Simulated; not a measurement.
System: F on a slab of content P.

Starting cell:
```xyz
6
Lattice="3.3174 0.0000 0.0000 -1.6587 5.1454 0.0000 0.0000 0.0000 22.6840" Properties=species:S:1:pos:R:3 pbc="T T T"
P     1.6587    4.0619    8.4999
P     0.0000    4.0619    9.9869
P     1.6587    1.0835   10.5986
P     0.0011    0.7108   12.1087
P     1.6625    3.3848   11.9150
P     0.0047    2.7150   13.2710
```

How it was computed, with an electronic-structure code: adsorption at several starting sites on a slab cut from the named crystal, one adsorbate a surface cell, the lower planes held, the adsorption energy counts from the clean slab and the free, spin-polarised adsorbate, negative where bound, plane waves with PAW datasets, Γ-centred k mesh. Level: PBEsol, no spin polarisation.

crystal formula P; crystal space group number 64; Miller index h 0; Miller index k 0; Miller index l 1; top plane P; bottom plane P; planes 6; surface cell (1, 1); slab thickness as cut 5.68 Å; vacuum 17 Å; surface area 17.07 Å²; wave cutoff 420 eV; k mesh 9×6×1; occupations Gaussian; smearing width 0.1 eV; boundary dipole corrected; adsorbate F.

Sites are named by a rule of distances and placed in fractions of the cell vectors a and b; the slab's top layers relax too; key: 1 = top site at (0.27, 0.53); 2 = hollow site at (0.60, 0.19); 3 = bridge site at (0.77, 0.03).

Predict the adsorption energy of each starting site.

The adsorbate slid sideways from no. 2 (by 0.8 Å). Among these starts the lowest are no. 2 and no. 3, which are equal within what the calculation resolves; no. 1 is 0.530 eV higher. In rising order: no. 2 (−4.167), no. 3 (−4.167), no. 1 (−3.637), in eV. The height over highest slab atom, in Å, is 1.600 for no. 1, 0.327 for no. 2 and 0.328 for no. 3. The lateral move, in Å, is 0.07 for no. 1, 0.85 for no. 2 and 0.34 for no. 3.

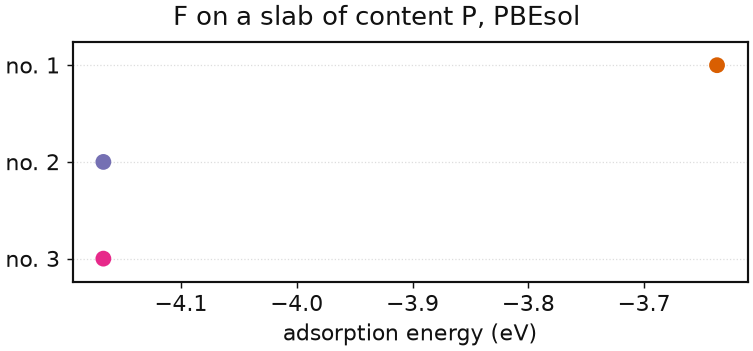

Note: k mesh lowers the symmetry; no spin polarisation, a magnetic state may lie lower; xc potential rough in thin density.

Timing: 4 timed runs behind this (PBEsol relaxation; inputs of 6 to 7 atoms) needed 55 s to 13 min of wall time each, on 1 to 2 threads of Arm Neoverse N1 or Intel Xeon 6975P-C (Granite Rapids). Launch command of the longest: `dft run input.yaml --threads 1 --pin off --max-ram 2560MiB --backend cpu --events-out ev --progress --plain --runs-dir out`. The hosts were shared with other jobs. The program was a development build.
